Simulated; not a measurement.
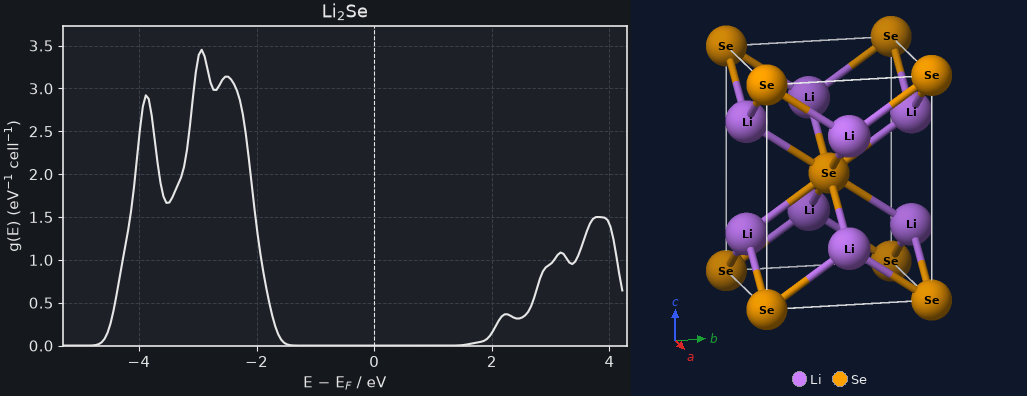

Density of states of Li$_{2}$Se, space group I4/mmm, 3 atoms in the cell, biaxial (xy) strain +3.8%, beside the structure. Computed with an electronic-structure code: DFT, r2SCAN, plane waves, PAW, no spin polarisation, 8×8×8 k mesh, 500 eV cutoff. Energies are counted from the Fermi level, put mid-gap where there is a gap. The curve is built from the levels of the k mesh with Gaussians 0.3 eV wide, which also blur the band edges.

There is a gap; over the k points computed it is 3.37 eV (indirect; the smallest direct gap is 3.69 eV). The upper group of valence states starts about 2.8 eV under the valence-band top (which lies at −1.7 eV on this axis), with a gap beneath it; it holds about 6 electrons a cell.

Cost: the r2SCAN single point behind this (3 atoms in its input) took 2.5 s of wall time on 4 threads of Intel Xeon Platinum 8488C (Sapphire Rapids), with a peak memory of 0.58 GiB. The host was shared, and the program was a development build.
